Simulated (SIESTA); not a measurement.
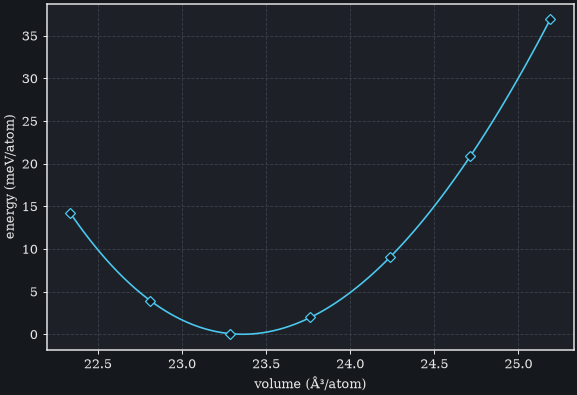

The plot gives the computed energy against volume for ZrS₂, space group P-3m1 (No. 164).

Starting cell:
```
Zr S
1.0
     3.69138    0.00000    0.00000
    -1.84569    3.19683    0.00000
     0.00000    0.00000    6.04108
Zr S
1 2
Cartesian
  0.0000 0.0000 0.0000
  0.0000 2.1312 1.4372
  1.8457 1.0656 4.6038
```

Calculation (SIESTA 5.4.2): DFT in numerical atomic orbitals with pseudopotentials, no spin polarisation; energies at scaled volumes of the given cell, shape and fractions fixed, counted from the fit's minimum, third-order Birch-Murnaghan fit. Level: PBEsol.

```
         setting                                                                     value
          k mesh                                                                     8×8×5
     occupations                                                               Fermi–Dirac
  smearing width                                                                   0.05 eV
      potentials  PseudoDojo 0.4 standard, converted to PSML, two zetas on semicore shells
program settings                                             basis DZP, mesh cutoff 800 Ry
```

This calculation gives: equilibrium volume 23.36 Å³/atom and bulk modulus 93.9 GPa.

Now the level changes from PBEsol to LDA. Predict the effect.

The equilibrium volume falls from 23.36 to 22.87 Å³/atom (−2.1 %) and the bulk modulus rises from 93.9 to 99.0 GPa (+5.4 %).

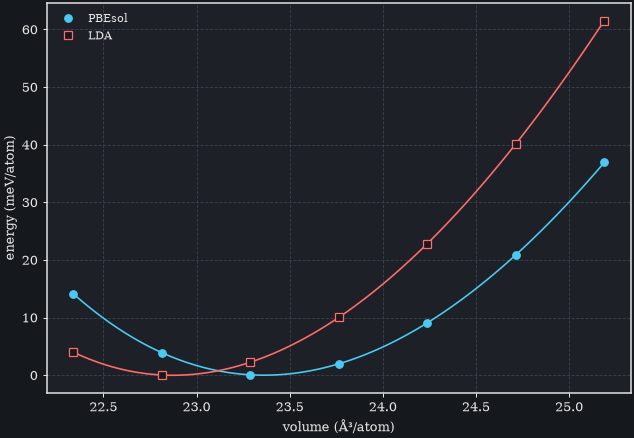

The two results together.

For both, limits of the calculation: mulliken charges of long orbitals; the atomic fractions, and in a volume scan the shape, are frozen while scaling, which makes layered, chain and framework solids too stiff.

V0 and the bulk modulus come from third-order Birch–Murnaghan fits.

Wall time of the runs with 3 atoms in the input: LDA single point (7 runs), 39 to 45 s each; PBEsol single point (7 runs), 51 to 59 s each; LDA equation of state, 4.9 min; PBEsol equation of state, 6.4 min. They ran on one thread of Arm Neoverse V1 or Arm Neoverse V2. This isn't a like-for-like benchmark. The hosts were shared with other jobs.
